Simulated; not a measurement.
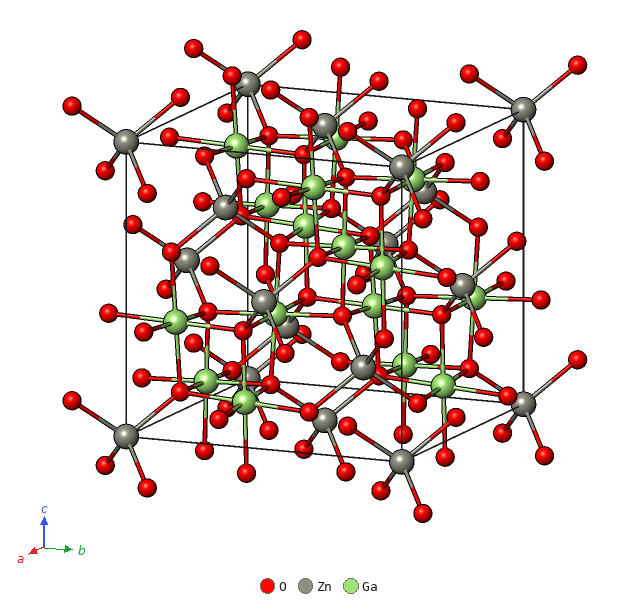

Crystal structure, ball-and-stick style, seen slightly off an axis. The wireframe shows the drawn cell (a repeat of the simulation cell). Some neighbours outside the box are added.

Unit-cell dimensions: a = 8.340 Å, b = 8.340 Å, c = 8.340 Å, α = 90.00°, β = 90.00°, γ = 90.00°.

Bonds shown: Ga–O up to 2.44 Å, O–Zn up to 2.44 Å (cut-off distances).

The composition is ZnGa2O4.

> Give the coordination environment of Zn.

Four O in a tetrahedral arrangement at about 2.0 Å.

> What is Ga bonded to?

Six O in a distorted octahedral arrangement at about 2.0 Å.

> Does the bonding give isolated units, chains, sheets or a framework?

The bonds build a three-dimensional framework.

Origin of the cell: a structure listed in the Materials Project. The atoms were relaxed in a fixed cell with the program, DFT PBEsol, scalar-relativistic, plane waves, PAW.

Time and hardware: the PBEsol relaxation behind this (14 atoms in its input) took 3.6 s of wall time on 8 threads of Arm Neoverse V2, with a peak memory of 0.68 GiB. The host was shared with other jobs. The program was a development build.
